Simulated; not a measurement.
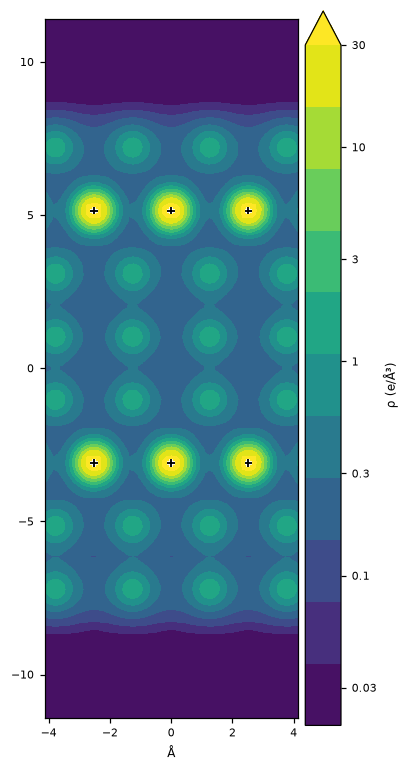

The valence pseudo-density on a plane through atoms (crosses mark nuclei in the plane).

These are results of DFT PBEsol, scalar-relativistic, plane waves, PAW, not measurements.

Candidates:
A. Ge (interface cell), a = 4.01 Å, b = 4.01 Å, c = 39.34 Å, α = 90.00°, β = 90.00°, γ = 120.00°. 
B. Cu (slab), a = 2.52 Å, b = 2.52 Å, c = 29.41 Å, α = 90.00°, β = 90.00°, γ = 120.00°. Computed without spin polarisation.
C. InSe, a = 4.11 Å, b = 6.22 Å, c = 9.13 Å, α = 109.44°, β = 90.00°, γ = 109.28°. Space group C2/m.

Which candidate gave the map?

Candidate B: Cu on the (100) plane of the calculation cell, a cut from vacuum to vacuum, which holds Cu. Cu–Cu (2.52 Å): ρ at the midpoint is about 0.31 e/Å³.

Time and hardware: 3 timed runs behind this (PBEsol single point) needed 58 s to 7.2 min of wall time each, on 1 to 2 threads of various AMD EPYC and Intel Xeon processors. Shared hosts; development build.
